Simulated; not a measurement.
Cell and atoms:

```xyz
7
Lattice="5.8561 0.0000 0.0000 0.0000 5.8561 0.0000 0.0000 0.0000 5.8561" Properties=species:S:1:pos:R:3 pbc="T T T"
Ca    2.9280    0.0000    0.0000
Ca    0.0000    2.9280    0.0000
Ca    0.0000    0.0000    2.9280
As    0.0000    0.0000    0.0000
Br    0.0000    2.9280    2.9280
Br    2.9280    0.0000    2.9280
Br    2.9280    2.9280    0.0000
```

Q: What crystal do these data define?

A: Formula: Ca₃AsBr₃. The lattice is primitive cubic and the space group Pm-3m (No. 221). Atoms per cell: 7 (3 Ca, 1 As, 3 Br). Ca is linked to four Br and two As in an octahedral arrangement (2.93 Å to Br, 2.93 Å to As). Each As atom has six Ca in an octahedral arrangement at 2.93 Å around it. Around each Br lie four Ca in a square planar arrangement at 2.93 Å. The bonds build a three-dimensional framework.

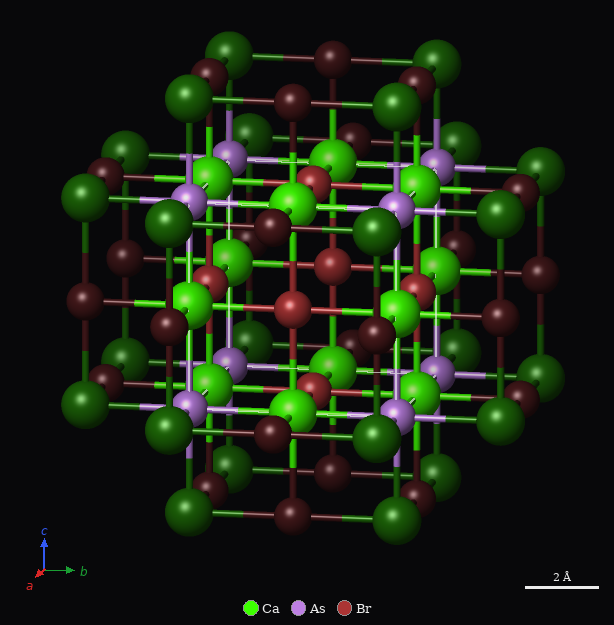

The figure gives a ball-and-stick picture of the atoms, viewed slightly off an axis. The conventional unit cell is outlined; an atom on or near a face, edge or corner is repeated at each equivalent position. Bonded atoms from the next cells complete the picture, in fainter colours.

It goes back to a structure listed in the Materials Project. The geometry was optimised with DFT, PBEsol, plane waves, PAW.

Time and hardware: the PBEsol relaxation behind this (7 atoms in its input) needed 5.6 s of wall time on 4 threads of Arm Neoverse V1, with a peak memory of 0.55 GiB. Launch command: `dft run input.yaml --threads 4 --pin off --max-ram 4608MiB --backend cpu --events-out ev --progress --plain --runs-dir out`. The host was shared, so the time is rough. The program was a development build.
